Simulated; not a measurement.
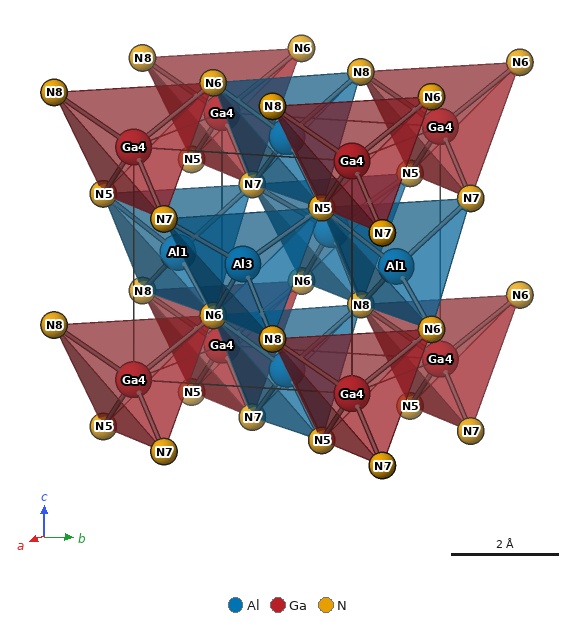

Figure 1. The structure as given in the input (polyhedral view of the cell of the calculation, set on other vectors, seen slightly off an axis; polyhedra are completed across the faces of the cell; atoms are numbered from 1 in the order of the input). An atom can appear more than once, as a periodic image.

**Two runs on Al3GaN4**

System: Al3GaN4 (8 atoms in the cell).
Method of run 1: DFT PBEsol, scalar-relativistic, plane waves, PAW, no spin polarisation.

The structure derives from a Materials Project entry. Text and figures count atoms from 1; the logs count them from 0 in places.

The input, run 1:
```yaml
crystal:
  lattice:
    - [4.4069948404, 0.0, 0.0]
    - [0.0, 4.4069948404, 0.0]
    - [0.0, 0.0, 4.4069948404]
  atoms:
    - { symbol: Al, position: [0.5, 0.4727705604, 0.0] }
    - { symbol: Al, position: [0.5, 0.0, 0.5] }
    - { symbol: Al, position: [0.0, 0.5272294396, 0.5] }
    - { symbol: Ga, position: [0.0, 0.0, 0.0] }
    - { symbol: "N", position: [0.7353613414, 0.7447077174, 0.2459459066] }
    - { symbol: "N", position: [0.7540540934, 0.2552922826, 0.7353613414] }
    - { symbol: "N", position: [0.2646386586, 0.7447077174, 0.7540540934] }
    - { symbol: "N", position: [0.2459459066, 0.2552922826, 0.2646386586] }
basis:
  ecutwfc: 420
kpoints:
  mp_grid: { grid: [6, 6, 6] }
hamiltonian:
  xc: pbesol
scf:
  occupations: { method: gaussian, width: 0.05 }
output:
  forces: true
  stress: true
  eigenvalues: true
  write_density: true
  write_potential: true
  elf: true
  volumetric_format: npy
```

Launched with:
```bash
dft run input.yaml --threads 2 --pin off --max-ram 5120MiB --backend cpu --events-out ev --progress --plain --runs-dir out
```

Hardware: 2 threads of AMD EPYC (Zen 3), 189 GiB of memory available, shared host.

Output, shortened to warnings, some set-up lines, iterations and results (run 1):
```
Basis set: ecut = 420 eV, 1743 PW (Γ), exchange–correlation on 60×60×60 points (8 copies of the dense FFT grid, shifted against one another)
Symmetry: 4 space group operations
k-points: 44 of 216 (time reversal used)
Initial density: superposition of atomic densities (neutral atoms: chi_scale 0, normalization atom), corrected by the library's trained network
[...]
SCF iter   1: F=—  HF=-6840.412135 eV  |F-HF|=—  |Δ(HF+E_count)|=         —  Δρ=1.08e-2  dr2=1.03e-1  ethr=1.77e-3  ⟨swp⟩=7.2  Hψ=6459  notcnv=0
SCF iter   2: F=—  HF=-6840.382833 eV  |F-HF|=—  |Δ(HF+E_count)|=   2.93e-2  Δρ=1.67e-3  dr2=2.03e-3  ethr=2.45e-4  ⟨swp⟩=2.2  Hψ=2287  notcnv=0  defer=164
SCF iter   3: F=—  HF=-6840.382571 eV  |F-HF|=—  |Δ(HF+E_count)|=   2.62e-4  Δρ=8.58e-4  dr2=5.08e-4  ethr=4.83e-6  ⟨swp⟩=1.7  Hψ=1480  notcnv=0  defer=164
SCF iter   4: F=—  HF=-6840.382527 eV  |F-HF|=—  |Δ(HF+E_count)|=   4.46e-5  Δρ=1.60e-4  dr2=2.00e-5  ethr=1.21e-6  ⟨swp⟩=2.9  Hψ=2232  notcnv=0  defer=164
SCF iter   5: F=—  HF=-6840.382420 eV  |F-HF|=—  |Δ(HF+E_count)|=   1.06e-4  Δρ=8.40e-5  dr2=3.75e-6  ethr=4.77e-8  ⟨swp⟩=2.0  Hψ=2020  notcnv=0  defer=164
SCF iter   6: F=—  HF=-6840.382422 eV  |F-HF|=—  |Δ(HF+E_count)|=   1.39e-6  Δρ=1.17e-5  dr2=1.00e-7  ethr=8.94e-9  ⟨swp⟩=2.9  Hψ=2124  notcnv=0  defer=164
SCF iter   7: F=-6840.382422 eV  HF=-6840.382422 eV  |F-HF|=1.08e-10  |Δ(HF+E_count)|=   1.27e-8  Δρ=1.61e-6  dr2=1.84e-9  ethr=2.38e-10  ⟨swp⟩=12.5  Hψ=7867  notcnv=0
SCF 1 converged in 7 iterations: F = -6840.382422 eV  dr2 = 1.84e-9
SCF converged after 7 iterations
Free energy (F): -6840.382422 eV
Harris-Foulkes:  -6840.382422 eV  (|F-HF|=1.08e-10)
Internal energy: -6840.382422 eV  (E = F + TS)
E sigma→0 (E₀):  -6840.382422 eV
Fermi energy:    9.158442 eV
--- Per-component energies (eV) ---
  E_band       = 21.854790
  E_kinetic    = 721.867451
  E_local      = -3067.384349  (includes V_loc(G=0)·N_el)
  E_nonlocal   = 642.502186
  E_hartree    = 1343.735548
  E_xc         = -429.443580
  E_vxc        = -455.842184  (∫ρ·V_xc dr)
  E_paw        = -3809.026677  (= ΣΔE_a)
  E_vpaw       = -506.759395  (= ΣTr[D̂ρ^β])
  E_aug_tail   = 0.000320  (compensation charges beyond the density's cutoff)
  E_ewald      = -2243.666112
  E_core_change = 1.032790  (= ΣΔE_core)
  E_smearing   = -0.000000  (= −TS)
  E_closure    = 0.000000  (closes the sum)
  Σ components = -6840.382422   (vs F -6840.382422, Δ=0.00e0)
--- Forces (eV/Å), atoms counted from 1 ---
  atom   1  Al    -0.00000000     1.25959011     0.00000000
  atom   2  Al    -0.00000000     0.00000000     0.00000000
  atom   3  Al    -0.00000000    -1.25959011     0.00000000
  atom   4  Ga    -0.00000000     0.00000000     0.00000000
  atom   5  N      0.22521455    -0.00291519     0.23804718
  atom   6  N     -0.23804718     0.00291519     0.22521455
  atom   7  N     -0.22521455    -0.00291519    -0.23804718
  atom   8  N      0.23804718     0.00291519    -0.22521455
  max |Σ_I F_I| component: 1.11e-16 eV/Å
--- Stress (GPa, compression-positive) ---
        0.075264       0.000000       0.000028
        0.000000      -0.639656      -0.000000
       -0.000028      -0.000000       0.075264
  P = ⅓ Tr σ = -0.1630 GPa (-1.630 kbar)
```

The input of run 2 differs as follows (lines with − go, lines with + come):
```diff
-  ecutwfc: 420
+  ecutwfc: "350 eV"
+  algorithm: density_mixing
-  write_density: true
-  write_potential: true
-  elf: true
-  volumetric_format: npy
+accuracy: medium
```

How does run 2 compare with run 1?

The free energy of run 2 is 32.9 meV per atom higher, which comes mainly from the change of cutoff or grids; a solver setting shouldn't move a converged energy. The pressure goes from −0.16 to −0.46 GPa. More plane waves can only lower the energy of a fixed Hamiltonian, so the higher cutoff gives the lower value. The number of SCF iterations is the same. The plane waves at Γ go from 1743 to 1309. On the same kind of shared host run 2 took about 0.64 times as long.

Output, shortened to warnings, some set-up lines, iterations and results (run 2):
```
Warning: basis.ecutwfc = 350 eV is below the records' recommended 420 eV, and the density's cutoff is lower with it unless basis.ecutrho_ratio is high enough to keep the records' density cutoff: compare with a run at a higher cutoff
Basis set: ecut = 350 eV, 1309 PW (Γ), exchange–correlation on 54×54×54 points (8 copies of the dense FFT grid, shifted against one another)
Symmetry: 4 space group operations
k-points: 44 of 216 (time reversal used)
Initial density: superposition of atomic densities (neutral atoms: chi_scale 0, normalization atom), corrected by the library's trained network
[...]
SCF iter   1: F=—  HF=-6840.153446 eV  |F-HF|=—  |Δ(HF+E_count)|=         —  Δρ=1.23e-2  dr2=1.21e-1  ethr=1.77e-3  ⟨swp⟩=7.2  Hψ=6467  notcnv=0
SCF iter   2: F=—  HF=-6840.119172 eV  |F-HF|=—  |Δ(HF+E_count)|=   3.43e-2  Δρ=1.85e-3  dr2=1.73e-3  ethr=2.88e-4  ⟨swp⟩=2.3  Hψ=2381  notcnv=0  defer=162
SCF iter   3: F=—  HF=-6840.119536 eV  |F-HF|=—  |Δ(HF+E_count)|=   3.64e-4  Δρ=9.79e-4  dr2=4.63e-4  ethr=4.11e-6  ⟨swp⟩=2.3  Hψ=1797  notcnv=0  defer=120
SCF iter   4: F=—  HF=-6840.119706 eV  |F-HF|=—  |Δ(HF+E_count)|=   1.70e-4  Δρ=1.54e-4  dr2=1.79e-5  ethr=1.10e-6  ⟨swp⟩=2.8  Hψ=2281  notcnv=0  defer=120
SCF iter   5: F=—  HF=-6840.119598 eV  |F-HF|=—  |Δ(HF+E_count)|=   1.08e-4  Δρ=7.57e-5  dr2=3.06e-6  ethr=4.27e-8  ⟨swp⟩=2.0  Hψ=2024  notcnv=0  defer=120
SCF iter   6: F=—  HF=-6840.119599 eV  |F-HF|=—  |Δ(HF+E_count)|=   1.02e-6  Δρ=1.39e-5  dr2=1.15e-7  ethr=7.29e-9  ⟨swp⟩=3.0  Hψ=2292  notcnv=0  defer=120
SCF iter   7: F=-6840.119599 eV  HF=-6840.119599 eV  |F-HF|=7.11e-10  |Δ(HF+E_count)|=   5.12e-8  Δρ=1.84e-6  dr2=2.11e-9  ethr=2.38e-10  ⟨swp⟩=9.2  Hψ=4627  notcnv=0
SCF 1 converged in 7 iterations: F = -6840.119599 eV  dr2 = 2.11e-9
SCF converged after 7 iterations
Free energy (F): -6840.119599 eV
Harris-Foulkes:  -6840.119599 eV  (|F-HF|=7.11e-10)
Internal energy: -6840.119599 eV  (E = F + TS)
E sigma→0 (E₀):  -6840.119599 eV
Fermi energy:    9.158475 eV
--- Per-component energies (eV) ---
  E_band       = 21.714164
  E_kinetic    = 723.775216
  E_local      = -3067.007714  (includes V_loc(G=0)·N_el)
  E_nonlocal   = 640.622495
  E_hartree    = 1343.693004
  E_xc         = -430.014690
  E_vxc        = -456.591820  (∫ρ·V_xc dr)
  E_paw        = -3808.556918  (= ΣΔE_a)
  E_vpaw       = -506.472301  (= ΣTr[D̂ρ^β])
  E_aug_tail   = 0.002329  (compensation charges beyond the density's cutoff)
  E_ewald      = -2243.666112
  E_core_change = 1.032790  (= ΣΔE_core)
  E_smearing   = -0.000000  (= −TS)
  E_closure    = -0.000000  (closes the sum)
  Σ components = -6840.119599   (vs F -6840.119599, Δ=0.00e0)
--- Forces (eV/Å), atoms counted from 1 ---
  atom   1  Al    -0.00000000     1.25716726     0.00000000
  atom   2  Al    -0.00000000     0.00000000     0.00000000
  atom   3  Al    -0.00000000    -1.25716726     0.00000000
  atom   4  Ga    -0.00000000     0.00000000     0.00000000
  atom   5  N      0.23235101     0.00106678     0.23890604
  atom   6  N     -0.23890604    -0.00106678     0.23235101
  atom   7  N     -0.23235101     0.00106678    -0.23890604
  atom   8  N      0.23890604    -0.00106678    -0.23235101
  max |Σ_I F_I| component: 1.39e-16 eV/Å
--- Stress (GPa, compression-positive) ---
       -0.217603       0.000000       0.000028
        0.000000      -0.951496      -0.000000
       -0.000028      -0.000000      -0.217603
  P = ⅓ Tr σ = -0.4622 GPa (-4.622 kbar)
```

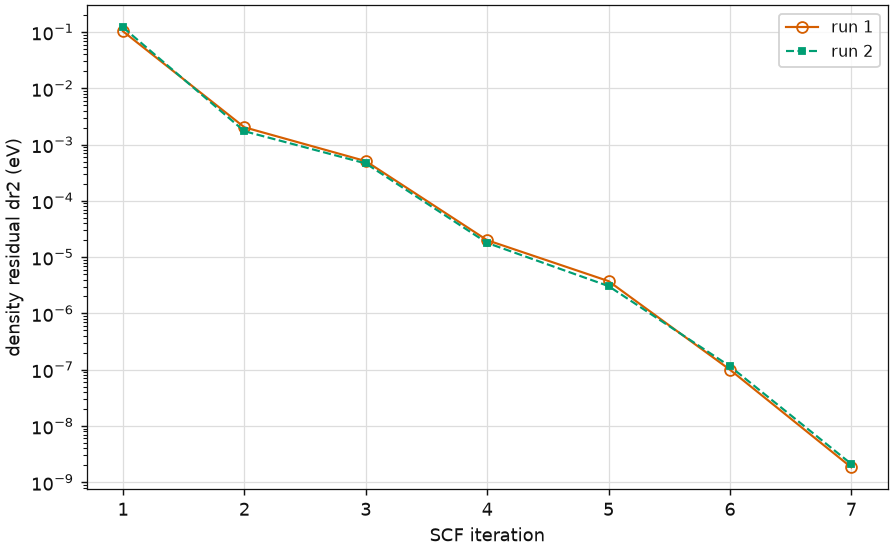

Figure 2. Convergence of the two runs: density residual dr2 against the SCF iteration. Run 1 takes 7 iterations in all, and run 2 takes 7.

The two runs side by side:

```csv
quantity,run 1,run 2
outcome,converged,converged
free energy per atom (eV),−855.0478,−855.0149
gap on the mesh (eV),3.25,3.25
pressure (GPa),−0.16,−0.46
largest force (eV/Å),1.260,1.257
SCF iterations,7,7
irreducible k-points,44,44
plane waves at Γ,1743,1309
wall time (shared host),14 s,9.1 s
```

For run 2: These settings are looser than, or depart from, a standard set-up, so the numbers are not reference values for this system. Warnings: the cutoff is below the recommended one. The mesh needn't hold the band edges, so the true gap of this method can differ.
